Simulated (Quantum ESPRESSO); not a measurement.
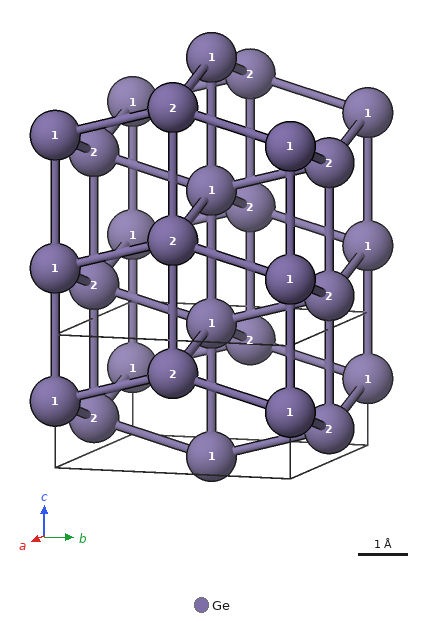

The input geometry (ball-and-stick view of the cell 2 times as large as that of the calculation, set on its symmetry axes, repeated 1 × 1 × 3, seen slightly off an axis; atoms are numbered from 1 in the order of the input). Near neighbours in the crystal (not all of them lie inside the picture): Ge has 6 Ge at 2.67 to 2.79 Å.

Electronic-structure run of Ge

Ge (I4₁/amd, 2 atoms in the cell), computed with Kohn-Sham DFT of a periodic cell, r2SCAN, SG15 PBE 1.2, no spin polarisation (Quantum ESPRESSO 7.5).

The structure derives from a Materials Project entry.

### Input file
```
&CONTROL
  calculation = 'scf'
  prefix = 'pwscf'
  outdir = './tmp'
  pseudo_dir = './pseudo'
  tprnfor = .true.
  tstress = .true.
  disk_io = 'low'
/
&SYSTEM
  ibrav = 0
  celldm(1) = 8
  nat = 2
  ntyp = 1
  ecutwfc = 70
  nbnd = 21
  input_dft = 'r2scan'
  occupations = 'smearing'
  smearing = 'fd'
  degauss = 0.00367493
  nosym = .true.
/
&ELECTRONS
  conv_thr = 1d-08
  electron_maxstep = 120
  mixing_beta = 0.5
/
ATOMIC_SPECIES
Ge    72.6300 Ge_ONCV_PBE-1.2.upf
CELL_PARAMETERS alat
 -0.6081350599468   0.6081350599468   0.3300908973422
  0.6081350599468  -0.6081350599468   0.3300908973422
  0.6081350599468   0.6081350599468  -0.3300908973422
ATOMIC_POSITIONS crystal
Ge     0.5000000000    0.5000000000    0.0000000000
Ge     0.2500000000    0.7500000000    0.5000000000
K_POINTS automatic
8 8 8 0 0 0
```

### File bands.in
```
&CONTROL
  calculation = 'bands'
  prefix = 'pwscf'
  outdir = './tmp'
  pseudo_dir = './pseudo'
  disk_io = 'low'
  verbosity = 'high'
/
&SYSTEM
  ibrav = 0
  celldm(1) = 8
  nat = 2
  ntyp = 1
  ecutwfc = 70
  nbnd = 21
  input_dft = 'r2scan'
  occupations = 'smearing'
  smearing = 'fd'
  degauss = 0.00367493
  nosym = .true.
/
&ELECTRONS
  conv_thr = 1d-08
  electron_maxstep = 120
  mixing_beta = 0.5
  diago_full_acc = .true.
  startingwfc = 'random'
/
ATOMIC_SPECIES
Ge    72.6300 Ge_ONCV_PBE-1.2.upf
CELL_PARAMETERS alat
 -0.6081350599468   0.6081350599468   0.3300908973422
  0.6081350599468  -0.6081350599468   0.3300908973422
  0.6081350599468   0.6081350599468  -0.3300908973422
ATOMIC_POSITIONS crystal
Ge     0.5000000000    0.5000000000    0.0000000000
Ge     0.2500000000    0.7500000000    0.5000000000
K_POINTS crystal
60
 0.0000000000  0.0000000000  0.0000000000 1
 0.0000000000  0.0000000000  0.1000000000 1
 0.0000000000  0.0000000000  0.2000000000 1
 0.0000000000  0.0000000000  0.3000000000 1
 0.0000000000  0.0000000000  0.4000000000 1
 0.0000000000  0.0000000000  0.5000000000 1
-0.1000000000  0.1000000000  0.5000000000 1
-0.2000000000  0.2000000000  0.5000000000 1
-0.3000000000  0.3000000000  0.5000000000 1
-0.4000000000  0.4000000000  0.5000000000 1
-0.5000000000  0.5000000000  0.5000000000 1
-0.4375000000  0.4375000000  0.4375000000 1
-0.3750000000  0.3750000000  0.3750000000 1
-0.3125000000  0.3125000000  0.3125000000 1
-0.2500000000  0.2500000000  0.2500000000 1
-0.1875000000  0.1875000000  0.1875000000 1
-0.1250000000  0.1250000000  0.1250000000 1
-0.0625000000  0.0625000000  0.0625000000 1
 0.0000000000  0.0000000000  0.0000000000 1
 0.0323655812  0.0323655812 -0.0323655812 1
 0.0647311624  0.0647311624 -0.0647311624 1
 0.0970967436  0.0970967436 -0.0970967436 1
 0.1294623248  0.1294623248 -0.1294623248 1
 0.1618279060  0.1618279060 -0.1618279060 1
 0.1941934872  0.1941934872 -0.1941934872 1
 0.2265590684  0.2265590684 -0.2265590684 1
 0.2589246496  0.2589246496 -0.2589246496 1
 0.2912902308  0.2912902308 -0.2912902308 1
 0.3236558120  0.3236558120 -0.3236558120 1
 0.3113798433  0.3113798433 -0.2280465100 1
 0.2991038746  0.2991038746 -0.1324372080 1
 0.2868279060  0.2868279060 -0.0368279060 1
 0.2745519373  0.2745519373  0.0587813960 1
 0.2622759687  0.2622759687  0.1543906980 1
 0.2500000000  0.2500000000  0.2500000000 1
 0.1875000000  0.3125000000  0.1875000000 1
 0.1250000000  0.3750000000  0.1250000000 1
 0.0625000000  0.4375000000  0.0625000000 1
 0.0000000000  0.5000000000  0.0000000000 1
-0.0647311624  0.5352688376  0.0647311624 1
-0.1294623248  0.5705376752  0.1294623248 1
-0.1941934872  0.6058065128  0.1941934872 1
-0.2589246496  0.6410753504  0.2589246496 1
-0.3236558120  0.6763441880  0.3236558120 1
-0.3530465100  0.6469534900  0.3530465100 1
-0.3824372080  0.6175627920  0.3824372080 1
-0.4118279060  0.5881720940  0.4118279060 1
-0.4412186040  0.5587813960  0.4412186040 1
-0.4706093020  0.5293906980  0.4706093020 1
-0.5000000000  0.5000000000  0.5000000000 1
 0.0000000000  0.0000000000  0.5000000000 1
 0.0277777778  0.0277777778  0.4722222222 1
 0.0555555556  0.0555555556  0.4444444444 1
 0.0833333333  0.0833333333  0.4166666667 1
 0.1111111111  0.1111111111  0.3888888889 1
 0.1388888889  0.1388888889  0.3611111111 1
 0.1666666667  0.1666666667  0.3333333333 1
 0.1944444444  0.1944444444  0.3055555556 1
 0.2222222222  0.2222222222  0.2777777778 1
 0.2500000000  0.2500000000  0.2500000000 1
```

Launched with:
```bash
OMP_NUM_THREADS=1 pw.x -in pw.in > pw.out
OMP_NUM_THREADS=1 pw.x -in bands.in > bands.out
```

### The program's output
```
This program is part of the open-source Quantum ESPRESSO suite
     for quantum simulation of materials; please cite
         "P. Giannozzi et al., J. Phys.:Condens. Matter 21 395502 (2009);
         "P. Giannozzi et al., J. Phys.:Condens. Matter 29 465901 (2017);
         "P. Giannozzi et al., J. Chem. Phys. 152 154105 (2020);
          URL
     in publications or presentations arising from this work. More details at

     IMPORTANT: XC functional enforced from input :
     Exchange-correlation= R2SCAN
                           (   0   0   0   0   0 497 498)
     Any further DFT definition will be discarded
     Please, verify this is what you really want

     G-vector sticks info
     --------------------
     sticks:   dense  smooth     PW     G-vecs:    dense   smooth      PW
     Sum         807     807    285                19807    19807    4093

     Using Slab Decomposition

     bravais-lattice index     =            0
     lattice parameter (alat)  =       8.0000  a.u.
     unit-cell volume          =     250.0136 (a.u.)^3
     number of atoms/cell      =            2
     number of atomic types    =            1
     number of electrons       =        28.00
     number of Kohn-Sham states=           21
     kinetic-energy cutoff     =      70.0000  Ry
     charge density cutoff     =     280.0000  Ry
     scf convergence threshold =      1.0E-08
     mixing beta               =       0.5000
     number of iterations used =            8  plain     mixing
     Exchange-correlation= R2SCAN
                           (   0   0   0   0   0 497 498)

     celldm(1)=   8.000000  celldm(2)=   0.000000  celldm(3)=   0.000000
     celldm(4)=   0.000000  celldm(5)=   0.000000  celldm(6)=   0.000000

     crystal axes: (cart. coord. in units of alat)
               a(1) = (  -0.608135   0.608135   0.330091 )
               a(2) = (   0.608135  -0.608135   0.330091 )
               a(3) = (   0.608135   0.608135  -0.330091 )

     reciprocal axes: (cart. coord. in units 2 pi/alat)
               b(1) = (  0.000000  0.822186  1.514734 )
               b(2) = (  0.822186  0.000000  1.514734 )
               b(3) = (  0.822186  0.822186  0.000000 )

     PseudoPot. # 1 for Ge read from file:
     Ge_ONCV_PBE-1.2.upf
     Pseudo is Norm-conserving, Zval = 14.0
     Generated using ONCVPSP code by D. R. Hamann
     Using radial grid of  602 points,  6 beta functions with:
                l(1) =   0
                l(2) =   0
                l(3) =   1
                l(4) =   1
                l(5) =   2
                l(6) =   2

     atomic species   valence    mass     pseudopotential
     Ge               14.00    72.63000     Ge( 1.00)

     No symmetry found

   Cartesian axes

     site n.     atom                  positions (alat units)
         1        Ge     tau(   1) = (   0.0000000   0.0000000   0.3300909  )
         2        Ge     tau(   2) = (   0.6081351  -0.0000000   0.1650454  )

     number of k points=   260  Fermi-Dirac smearing, width (Ry)=  0.0037

     Number of k-points >= 100: set verbosity='high' to print them.

     Dense  grid:    19807 G-vectors     FFT dimensions: (  40,  40,  40)

     WARNING: libxc functional with ID  497 depends
      on external parameters: check the user_guide of
      QE if you need to modify them or to check their
      default values.

     WARNING: libxc functional with ID  498 depends
      on external parameters: check the user_guide of
      QE if you need to modify them or to check their
      default values.

     Initial potential from superposition of free atoms

     starting charge      27.8924, renormalised to      28.0000
     Starting wfcs are random

     Self-consistent Calculation

     iteration #  1     ecut=    70.00 Ry     beta= 0.50
     Davidson diagonalization with overlap
     ethr =  1.00E-02,  avg # of iterations =  9.2

     total energy              =    -281.03327466 Ry
     estimated scf accuracy    <      95.83273261 Ry

     iteration #  2     ecut=    70.00 Ry     beta= 0.50
     Davidson diagonalization with overlap
     ethr =  1.00E-02,  avg # of iterations =  1.0

     total energy              =    -281.28581672 Ry
     estimated scf accuracy    <      28.77795302 Ry

     iteration #  3     ecut=    70.00 Ry     beta= 0.50
     Davidson diagonalization with overlap
     ethr =  1.00E-02,  avg # of iterations =  1.0

     total energy              =    -281.30187303 Ry
     estimated scf accuracy    <       0.19057593 Ry

     iteration #  4     ecut=    70.00 Ry     beta= 0.50
     Davidson diagonalization with overlap
     ethr =  6.81E-04,  avg # of iterations =  1.2

     total energy              =    -281.30300855 Ry
     estimated scf accuracy    <       0.00634379 Ry

     iteration #  5     ecut=    70.00 Ry     beta= 0.50
     Davidson diagonalization with overlap
     ethr =  2.27E-05,  avg # of iterations =  5.2

     total energy              =    -281.30340511 Ry
     estimated scf accuracy    <       0.00028554 Ry

     iteration #  6     ecut=    70.00 Ry     beta= 0.50
     Davidson diagonalization with overlap
     ethr =  1.02E-06,  avg # of iterations =  3.2

     total energy              =    -281.30344922 Ry
     estimated scf accuracy    <       0.00028366 Ry

     iteration #  7     ecut=    70.00 Ry     beta= 0.50
     Davidson diagonalization with overlap
     ethr =  1.01E-06,  avg # of iterations =  1.0

     total energy              =    -281.30345066 Ry
     estimated scf accuracy    <       0.00000105 Ry

     iteration #  8     ecut=    70.00 Ry     beta= 0.50
     Davidson diagonalization with overlap
     ethr =  3.75E-09,  avg # of iterations =  2.7

     total energy              =    -281.30345084 Ry
     estimated scf accuracy    <       0.00000518 Ry

     iteration #  9     ecut=    70.00 Ry     beta= 0.50
     Davidson diagonalization with overlap
     ethr =  3.75E-09,  avg # of iterations =  1.0

     total energy              =    -281.30345086 Ry
     estimated scf accuracy    <       0.00000021 Ry

     iteration # 10     ecut=    70.00 Ry     beta= 0.50
     Davidson diagonalization with overlap
     ethr =  7.42E-10,  avg # of iterations =  1.0

     End of self-consistent calculation

     Number of k-points >= 100: set verbosity='high' to print the bands.

     the Fermi energy is    13.8970 ev

!    total energy              =    -281.30345086 Ry
     estimated scf accuracy    <          6.1E-10 Ry
     smearing contrib. (-TS)   =      -0.00059516 Ry
     internal energy E=F+TS    =    -281.30285570 Ry

     The total energy is F=E-TS. E is the sum of the following terms:
     one-electron contribution =     -83.50469282 Ry
     hartree contribution      =      59.38265592 Ry
     xc contribution           =     -33.09794970 Ry
     ewald contribution        =    -224.08286910 Ry

     convergence has been achieved in  10 iterations

     Forces acting on atoms (cartesian axes, Ry/au):

     atom    1 type  1   force =    -0.00000028   -0.00000011   -0.00000024
     atom    2 type  1   force =     0.00000028    0.00000011    0.00000024

     Total force =     0.000001     Total SCF correction =     0.000012
     SCF correction compared to forces is large: reduce conv_thr to get better values

     Computing stress (Cartesian axis) and pressure

          total   stress  (Ry/bohr**3)                   (kbar)     P=      -17.65
  -0.00024448  -0.00000001   0.00000001          -35.96       -0.00        0.00
  -0.00000001  -0.00024448   0.00000000           -0.00      -35.96        0.00
   0.00000001   0.00000000   0.00012894            0.00        0.00       18.97

=------------------------------------------------------------------------------=
   JOB DONE.
=------------------------------------------------------------------------------=
```

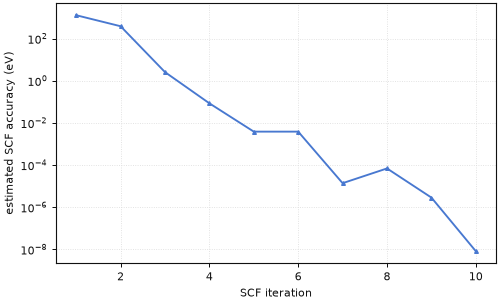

Convergence of the self-consistent field: estimated SCF accuracy against the iteration. The field takes 10 iterations in all.

### Summary

```tsv
quantity	value
outcome	converged
space group (tolerance 0.01 Å)	I4₁/amd (141)
electrons treated	28
free energy	−3827.3284 eV
Fermi energy of the self-consistent step	13.897 eV
gap on the k-point mesh	none (metallic)
pressure	−1.77 GPa
largest force (length of the vector)	under 0.001 eV/Å
hardware	1 thread of Intel Xeon @ 2.70GHz, 189 GiB of memory available, shared host
wall time	15 min
peak memory	0.27 GiB
```

Further notes kept with the run: potentials made for another functional. Notes on the run: SCF correction compared to forces is large. Points of doubt noted for this run: coarse mesh; potentials made for another functional.
